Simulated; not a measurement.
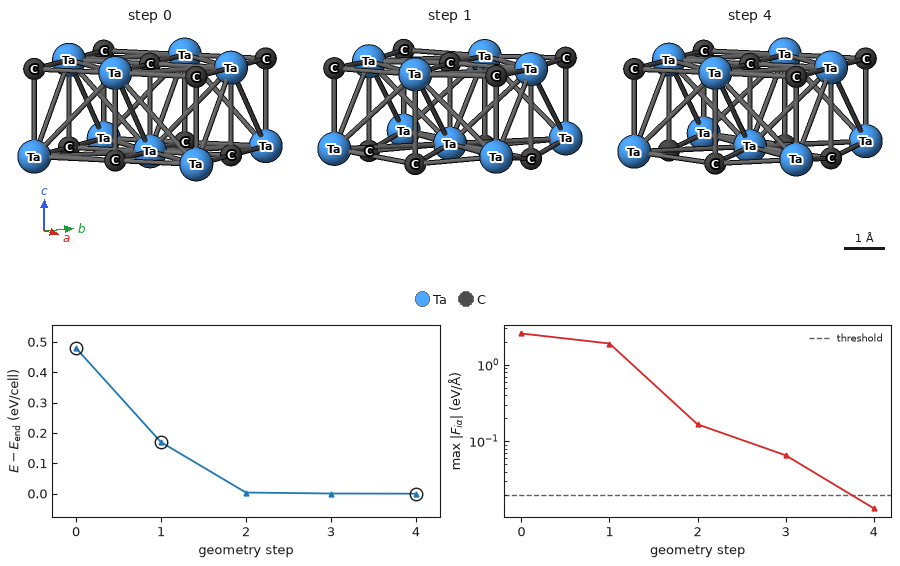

Frames of a relaxation of a slab of composition TaC (cut from the Fm-3m phase), marked on the history of the run. The picture is a ball-and-stick view of the atoms within 4.2 Å of the atom that moves most (axes of the 3 × 2 repeat of the cell, outlined in the plane, without the vacuum), seen slightly off an axis.

The slab is the (1 0 0) face of TaC.

Computed with DFT PBE, scalar-relativistic, plane waves, PAW.

Input file:
```yaml
crystal:
  lattice:
    - [3.1644852995, 0.0, 0.0]
    - [0.0, 3.1644852995, 0.0]
    - [0.0, 0.0, 23.9505160569]
  atoms:
    - { symbol: Ta, position: [0.5, 0.5, 0.3131456534] }
    - { symbol: C, position: [0.0, 0.0, 0.3131456534] }
    - { symbol: Ta, position: [0.0, 0.0, 0.4065728267] }
    - { symbol: C, position: [0.5, 0.5, 0.4065728267] }
    - { symbol: Ta, position: [0.5, 0.5, 0.5] }
    - { symbol: C, position: [0.0, 0.0, 0.5] }
    - { symbol: Ta, position: [0.0, 0.0, 0.5934271733] }
    - { symbol: C, position: [0.5, 0.5, 0.5934271733] }
    - { symbol: Ta, position: [0.5, 0.5, 0.6868543466] }
    - { symbol: C, position: [0.0, 0.0, 0.6868543466] }
basis:
  ecutwfc: 420
kpoints:
  mp_grid: { grid: [11, 11, 1] }
hamiltonian:
  xc: pbe
scf:
  occupations: { method: gaussian, width: 0.1 }
output:
  forces: true
  eigenvalues: true
  write_density: true
  write_potential: true
  elf: true
  volumetric_format: npy
relax:
  adjacent_minimum: "off"
  f_tol: 0.02
  max_steps: 60
efield:
  axis: 3
  dipole_correction: true
  ramp_width: 0.04
```

Run as
```bash
dft run input.yaml --threads 2 --pin off --max-ram 5120MiB --backend cpu --events-out ev --progress --plain --runs-dir out
```

**What happens along the run?**

The largest moves, 0.13 Å, are those of Ta1 and Ta9. Ta1 goes along the normal (+c). Largest moves by element: Ta 0.13 Å, C 0.08 Å. The cell doesn't change. Among the contacts that change: Ta1–C4 2.238 → 2.110 Å, Ta1–Ta3 3.164 → 3.079 Å, C2–Ta3 2.238 → 2.319 Å, Ta1–C2 2.238 → 2.247 Å. Over 4 geometry steps the energy falls by 0.480 eV per cell of the calculation. Largest force component: 2.6 eV/Å at the start, 0.013 eV/Å at the end. From step 0 to 1: Ta atoms move most (0.20 Å), energy −0.310 eV per cell of the calculation. From step 1 to 4: Ta atoms move most (0.07 Å), energy −0.170 eV per cell of the calculation.

| step | E − E(0), meV/atom | largest force component, eV/Å |
| --- | --- | --- |
| 0 | 0.00 | 2.5640 |
| 1 | -31.01 | 1.8957 |
| 2 | -47.62 | 0.1658 |
| 3 | -47.94 | 0.0653 |
| 4 | -48.00 | 0.0132 |

Cost: a run of the PBE relaxation behind this (10 atoms in its input) took 42 s (wall time) on 2 threads of Intel Xeon 6975P-C (Granite Rapids), with a peak memory of 0.61 GiB. The host was shared, and the program was a development build.
